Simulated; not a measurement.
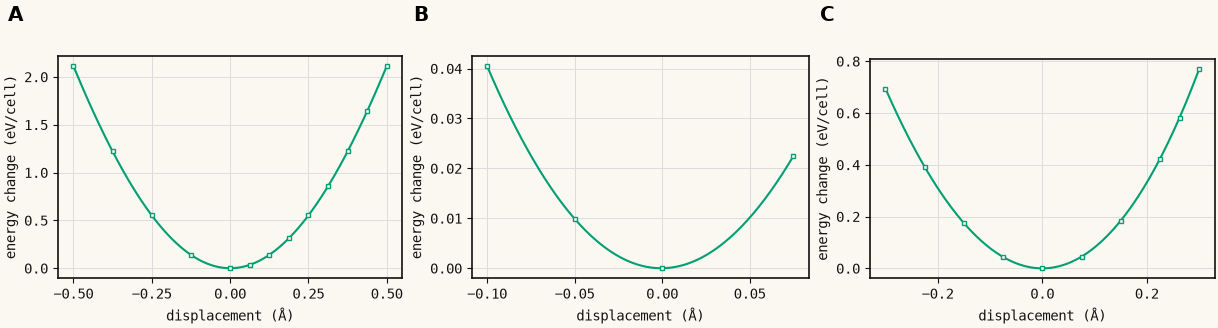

Each panel shows the energy change against displacement for one of these solids: Al₃GaN₄, Pm (No. 6), 10.7 Å³/atom, moved element Ga, direction [0.70711, -0.70711, 0.0]; GeSb₄Te₄, P-3m1 (No. 164), 29.8 Å³/atom, moved element Te, direction [0.0, -0.83148, 0.55556]; Ta₂C, P-3m1 (No. 164), 13.6 Å³/atom, moved element Ta, direction [0.0, 0.0, 1.0].

How it was computed, with an electronic-structure code: all atoms of one element of a crystal moved along a line, all else fixed, by plane-wave density functional theory with PAW datasets, free energies less that of the undisturbed cell, pressure positive in compression; scalar-relativistic. Level: PBEsol, no spin polarisation.

Match the panels to the solids.

Answer. A is Ta₂C (energy change from 0.00 eV/cell to 2.11 eV/cell); B is GeSb₄Te₄ (energy change from 0.0000 eV/cell to 0.0405 eV/cell); C is Al₃GaN₄ (energy change from 0.0000 eV/cell to 0.7696 eV/cell).

Run times: 23 of the runs behind this (PBEsol single point; inputs of 3 to 9 atoms) took 1.7 s to 2.3 min of wall time each (median 12 s), on 1 to 2 threads of various AMD EPYC, Arm Neoverse and Intel Xeon processors. The hosts were shared, so the times are rough. The program was a development build.
